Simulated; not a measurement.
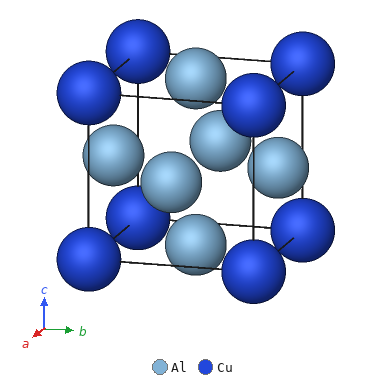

Drawn in the spheres-only manner and seen slightly off an axis. Atoms at the boundary of the conventional unit cell (the box) are drawn once for each face, edge or corner they touch.

Summary of the structure:

- It has the composition Al3Cu.
- Space group: Pm-3m (No. 221). Lattice: primitive cubic.
- Among the common structure types it is Cu₃Au (L1₂) type.
- The cell holds 4 atoms (3 Al, 1 Cu), Z = 1.
- Al sits among eight Al and four Cu in a cuboctahedral arrangement. Around each Cu lie twelve Al in a cuboctahedral arrangement.

The starting point was a structure listed in the Materials Project. The cell was then strained or its atoms displaced on purpose. A calculation with the program used it as input.

At this level of theory the cell isn't at rest (stretched, at -5 GPa), so its distances can differ from those at equilibrium, the more so the softer the solid.

Timing: a run of the r2SCAN single point behind this (4 atoms in its input) took 25 s of wall time on one thread of AMD EPYC 7571, with a peak memory of 0.57 GiB. The host was shared, and the program was a development build.
